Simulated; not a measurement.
AlGa$_{14}$O$_{24}$ (cell charge −3, with a compensating background) (cell with a defect)

```xyz
39
Lattice="4.8247 -1.5418 5.7192 6.2274 4.6253 0.0115 -1.4027 6.1670 5.7077" Properties=species:S:1:pos:R:3 pbc="T T T"
Al    4.7787    4.6831   10.2375
Ga    6.1961    4.5273    4.5231
Ga    6.2013    7.7373    4.5319
Ga    4.7947    4.6250    1.1857
Ga    3.4347    7.7189    6.9526
Ga    3.4735    1.5232    6.8643
Ga    3.4462    4.6425    6.9044
Ga    6.3958    3.0239    7.4412
Ga    1.5840    1.5377    1.6869
Ga    6.3736    6.2025    7.5812
Ga    6.3771    9.2142    7.5501
Ga    8.0336    7.7303    9.6722
Ga    3.2903    6.1746    3.9220
Ga    3.3716    0.0046    3.9330
Ga    3.2996    3.0930    3.9775
O     6.7107    7.7081    6.2961
O     6.6540    4.6405    6.3569
O     0.4308    6.1272    6.2586
O     6.7648    1.5226    6.4347
O     2.9028    4.6771    5.1366
O     2.8876    1.5270    5.1192
O     3.0170    7.7103    5.1239
O     9.0861    3.0835    5.1347
O     6.3102    7.7037    8.8210
O     6.1606    4.6615    9.0263
O     7.6136    4.6162    3.2302
O     1.4009    3.1202    3.3102
O     3.4380    4.7094    2.4914
O     3.4514    1.4969    2.4964
O     8.3434    6.1074    8.1998
O     2.0676    4.6520    8.1542
O     4.4151    3.0853    7.2065
O     5.8291    6.1396    1.4985
O     4.4432    6.1808    7.1542
O     5.8195    3.1017    1.4468
O     3.8323    3.1462    9.9622
O     5.2470    6.1659    4.2522
O     3.7591    6.0116    9.9445
O     5.1204    3.1366    4.1993
```

Method: DFT PBE, scalar-relativistic, plane waves, PAW.

Core electrons are frozen (PAW), and the valence fields are smoothed inside the atomic spheres.

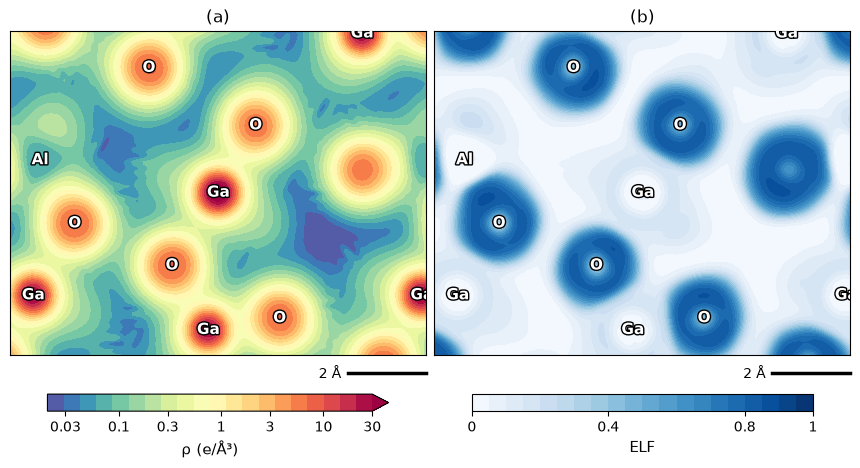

Figure 1. (a) valence electron density; (b) electron localisation function on the (111) plane of the calculation cell.

**Read the bonding off the picture.**

- The plane passes through Al, Ga and O nuclei.
- Atoms just off the plane (O, 0.3 Å away) can leave unmarked features too.
- Ga–O (1.85 Å): ρ at the midpoint is about 0.82 e/Å³; the ELF peaks at about 0.80 in the valence shell of O, 0.6 Å from its nucleus, and is about 0.40 at the midpoint.
- Ga–O (1.88 Å): ρ at the midpoint is about 0.77 e/Å³; the ELF peaks at about 0.80 in the valence shell of O, 0.6 Å from its nucleus, and is about 0.40 at the midpoint.
- Ga–O (1.98 Å): ρ at the midpoint is about 0.61 e/Å³; the ELF peaks at about 0.85 in the valence shell of O, 0.6 Å from its nucleus, and is about 0.30 at the midpoint.
- Between the atoms the lowest density in this plane is 0.02 e/Å³.
- The ELF also peaks beside O, away from the bonds: lone-pair regions.

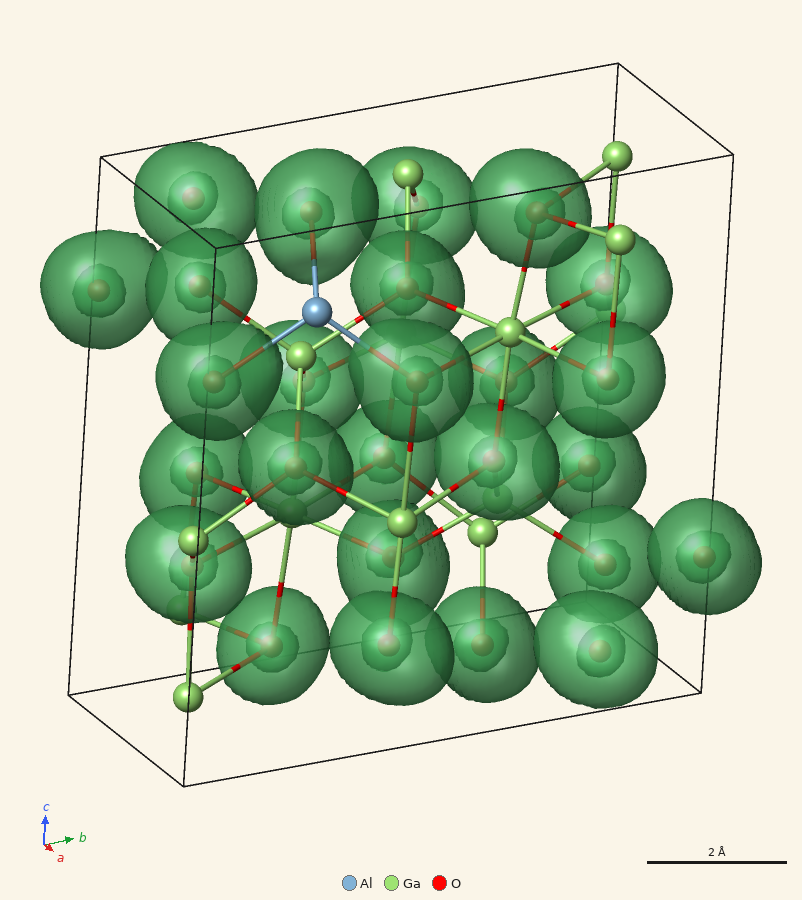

Figure 2. Isosurface of the ELF at 0.7 (green), seen slightly off an axis. Core shells and regions of very low density are left out. Sticks mark near contacts.

**Identify the bonds, lone pairs and shells in this picture.**

The surface consists of four regions on O in which the atom's valence shell and bonds are merged and 20 regions wrapped around O (the valence shell of each), counted in one cell of 39 atoms. Any copies at cell faces, edges or corners count once.


Al–O (1.70 Å): the ELF peaks at about 0.85 in the valence shell of O, 0.7 Å from its nucleus, and is about 0.80 at the midpoint. Ga–O (1.79 Å): the ELF peaks at about 0.80 in the valence shell of O, 0.6 Å from its nucleus, and is about 0.45 at the midpoint.

**Does the calculation make it a metal, or give it a gap?**

It is gapped, with a Kohn–Sham gap of 2.4 eV on the k-point mesh, an upper bound to the gap of this method.

Run time: the PBE relaxation behind this (39 atoms in its input) took 2.8 min on 4 threads of Arm Neoverse V1, with a peak memory of 1.9 GiB. The command was `dft run input.yaml --threads 4 --pin off --max-ram 10240MiB --backend cpu --events-out ev --progress --plain --runs-dir out`. The host was shared with other jobs. The program was a development build.
